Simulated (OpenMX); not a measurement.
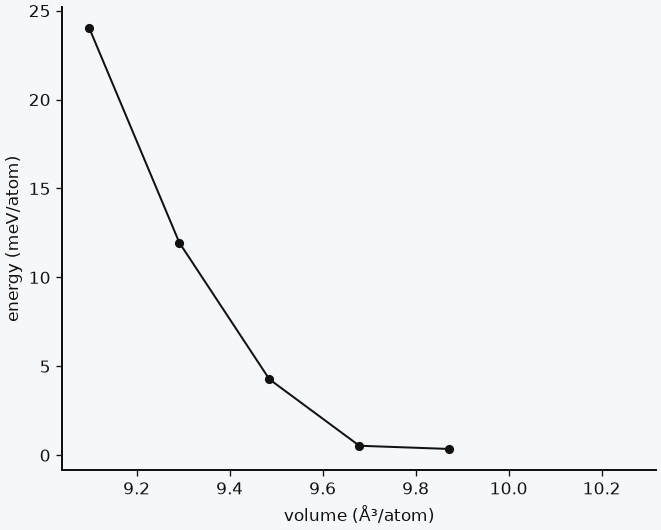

The plot gives the computed energy against volume for MgB₂, space group P6/mmm (No. 191).

Cell as given: a = 3.085 Å, b = 3.085 Å, c = 3.523 Å, α = 90.00°, β = 90.00°, γ = 120.00°; 3 atoms.

Method: DFT in numerical atomic orbitals with pseudopotentials, no spin polarisation; energies at scaled volumes of the given cell, shape and fractions fixed, counted from the fit's minimum, third-order Birch-Murnaghan fit (OpenMX 3.8.5). Level: PBE.

k mesh 11×11×9; occupations Fermi–Dirac; smearing width 0.05 eV; potentials OpenMX 2013 PBE set; program settings basis quick, basis files Mg Mg7.0-s3p2, basis files B B7.0-s2p2, grid cutoff 6802.85 eV, grid points 36-36-48.

The points at volume 10.07 Å³/atom and 10.26 Å³/atom are left out of the plot. What values does the calculation give there?

```tsv
volume (Å³/atom)	energy (meV/atom)
10.07	3.47
10.26	9.61
```

Note: shape and atomic fractions are frozen while scaling, which makes layered, chain and framework solids too stiff.

Time and hardware: 7 of the runs behind this (PBE single point; inputs of 3 atoms) took 68 to 80 s of wall time each (median 75 s), on one thread of Arm Neoverse V2. Launch command: `openmx MgB2.dat -nt 1 > MgB2.std`. The hosts were shared with other jobs.
